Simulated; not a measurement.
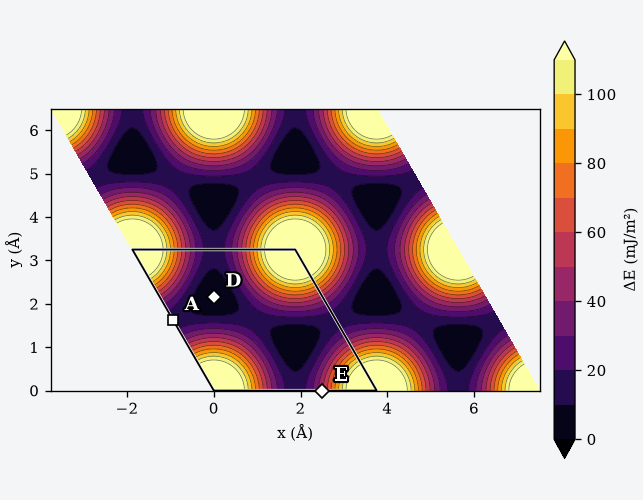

A bilayer of two ZrSe₂ sheets (1T type), the upper one turned by 180 degrees about the normal (6 atoms in the cell). The upper layer of a bilayer is slid over the lower one; relaxed at each slide: nothing; the origin of the map has Se4 above Se3; the distance between the facing planes is held at 3.11 Å. Places are given modulo a cell vector. The map is drawn in real space over the plane of the slide. The grid has 6 × 6 points; 7 points were computed and 29 follow by symmetry. Energies are in mJ/m², from the lowest grid point. At a held distance the lowest stacking need not be the one that binds best once the distance relaxes. Theory: DFT PBE+D3(BJ), scalar-relativistic, plane waves, PAW. Settings: cutoff 420 eV, k-mesh 9×9×1, gaussian smearing 0.05 eV, no spin polarisation.

The picture shows filled contours, the outline of one cell of the 2 × 2 shown, one colour for all values above the top of the scale, lettered points. Between grid points the surface is interpolated.

What kind of point is each of A, D, E: minimum, saddle, maximum or slope?

A: saddle point; D: minimum; E: on a slope. (In these two coordinates alone; a stationary point may lie a little off the grid point.)

Rank the lettered points by energy, lowest first.

D (0 mJ/m²), A (15 mJ/m²), E (48 mJ/m²).

PAW datasets: the set soft_1.

Run time: the run behind this (6 atoms in its input) took 5 min of wall time on one thread of Intel Xeon Platinum 8259CL (Skylake/Cascade Lake). Launch command: `dft run input.yaml --threads 1 --pin off --max-ram 3072MiB --backend cpu --events-out ev --progress --plain --runs-dir out`. The host was shared, and the program was a development build.
